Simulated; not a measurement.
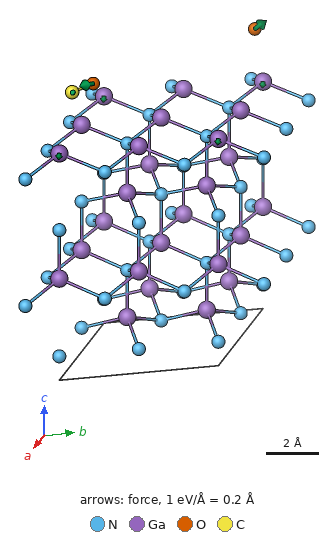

Starting geometry of a slab of composition Ga₁₆CN₁₆O₂ (cut from the P6_3mc phase) with the computed forces as green arrows. A ball-and-stick model of the cell of the calculation, outlined in the plane, without the vacuum (origin shifted), seen from a free direction.

Case: 1 CO2 a cell, flat, over a hollow N-Ga site. The slab is the (0 0 1) face of GaN with CO2 on it. 16 atoms are held fixed.

Method: DFT PBE+D3(BJ), scalar-relativistic, plane waves, PAW.

Input file:
```yaml
crystal:
  lattice:
    - [6.3931260411, 0.0, 0.0]
    - [-3.1965630206, 5.5366095612, 0.0]
    - [0.0, 0.0, 26.4554792754]
  atoms:
    - { symbol: "N", position: [0.1666666667, 0.3333333333, 0.302394824] }
    - { symbol: "N", position: [0.1666666667, 0.8333333333, 0.302394824] }
    - { symbol: "N", position: [0.6666666667, 0.3333333333, 0.302394824] }
    - { symbol: "N", position: [0.6666666667, 0.8333333333, 0.302394824] }
    - { symbol: Ga, position: [0.3333333333, 0.1666666667, 0.3266855475] }
    - { symbol: Ga, position: [0.3333333333, 0.6666666667, 0.3266855475] }
    - { symbol: Ga, position: [0.8333333333, 0.1666666667, 0.3266855475] }
    - { symbol: Ga, position: [0.8333333333, 0.6666666667, 0.3266855475] }
    - { symbol: "N", position: [0.3333333333, 0.1666666667, 0.4008351315] }
    - { symbol: "N", position: [0.3333333333, 0.6666666667, 0.4008351315] }
    - { symbol: "N", position: [0.8333333333, 0.1666666667, 0.4008351315] }
    - { symbol: "N", position: [0.8333333333, 0.6666666667, 0.4008351315] }
    - { symbol: Ga, position: [0.1666666667, 0.3333333333, 0.4251258549] }
    - { symbol: Ga, position: [0.1666666667, 0.8333333333, 0.4251258549] }
    - { symbol: Ga, position: [0.6666666667, 0.3333333333, 0.4251258549] }
    - { symbol: Ga, position: [0.6666666667, 0.8333333333, 0.4251258549] }
    - { symbol: "N", position: [0.1666666667, 0.3333333333, 0.5018223287] }
    - { symbol: "N", position: [0.1666666667, 0.8333333333, 0.5018223287] }
    - { symbol: "N", position: [0.6666666667, 0.3333333333, 0.5018223287] }
    - { symbol: "N", position: [0.6666666667, 0.8333333333, 0.5018223287] }
    - { symbol: Ga, position: [0.3333333333, 0.1666666667, 0.5229673355] }
    - { symbol: Ga, position: [0.3333333333, 0.6666666667, 0.5229673355] }
    - { symbol: Ga, position: [0.8333333333, 0.1666666667, 0.5229673355] }
    - { symbol: Ga, position: [0.8333333333, 0.6666666667, 0.5229673355] }
    - { symbol: "N", position: [0.3333333333, 0.1666666667, 0.6009484623] }
    - { symbol: "N", position: [0.3333333333, 0.6666666667, 0.6009484623] }
    - { symbol: "N", position: [0.8333333333, 0.1666666667, 0.6009484623] }
    - { symbol: "N", position: [0.8333333333, 0.6666666667, 0.6009484623] }
    - { symbol: Ga, position: [0.1666666667, 0.3333333333, 0.6229620374] }
    - { symbol: Ga, position: [0.1666666667, 0.8333333333, 0.6229620374] }
    - { symbol: Ga, position: [0.6666666667, 0.3333333333, 0.6229620374] }
    - { symbol: Ga, position: [0.6666666667, 0.8333333333, 0.6229620374] }
    - { symbol: O, position: [0.0, 0.0, 0.7144364717] }
    - { symbol: C, position: [0.1251529265, -0.0978008712, 0.7144364717] }
    - { symbol: O, position: [0.250305853, -0.1956017423, 0.7144364717] }
basis:
  ecutwfc: 420
kpoints:
  mp_grid: { grid: [3, 3, 1] }
hamiltonian:
  xc: pbe
  dispersion: d3bj
scf:
  occupations: { method: gaussian, width: 0.05 }
output:
  forces: true
  eigenvalues: true
  write_density: true
  write_potential: true
  elf: true
  volumetric_format: npy
relax:
  adjacent_minimum: "off"
  f_tol: 0.04
  max_steps: 100
  constraints: [{ sites: [0, 1, 2, 3, 4, 5, 6, 7, 8, 9, 10, 11, 12, 13, 14, 15] }]
efield:
  axis: 3
  dipole_correction: true
  ramp_width: 0.04
```

Command:
```bash
dft run input.yaml --threads 4 --pin off --max-ram 10240MiB --backend cpu --events-out ev --progress --plain --runs-dir out
```

Q: What follows when this structure is relaxed?

A: It isn't relaxed: the largest force vector, on O33, is 4.32 eV/Å. The final displacements have little in common with the starting forces (cosine between the two patterns 0.29). Ga31 moves most: 0.66 Å along the normal (+c). By element the largest moves are Ga 0.66 Å, O 0.49 Å, C 0.44 Å, N 0.08 Å. The cell stays as it was. Some distances before and after: N27–Ga31 1.935 → 2.171 Å, N25–Ga31 1.935 → 2.160 Å, Ga22–N26 2.063 → 2.200 Å, C34–O35 1.238 → 1.172 Å. Among the angles between lasting bonds that change: N25–Ga31–N27 111.4° → 91.5°, N25–Ga31–N28 111.4° → 92.2°, Ga24–N28–Ga31 107.5° → 124.6°. Over 8 accepted moves (9 points after the start) the energy falls by 1.504 eV per cell of the calculation. The largest force component left free by the constraints goes from 3.9 to 0.022 eV/Å. The line search rejected the trial step at point 7 of the run, counted from 0.

Limits of the set-up: the periodic images lie only 6.4 Å apart, so the values are limited by the cell's size.

Timing: the PBE+D3(BJ) relaxation behind this (35 atoms in its input) needed 11 min (wall time) on 4 threads of Arm Neoverse V2, with a peak memory of 3.6 GiB. The host was shared, so the time is rough. The program was a development build.
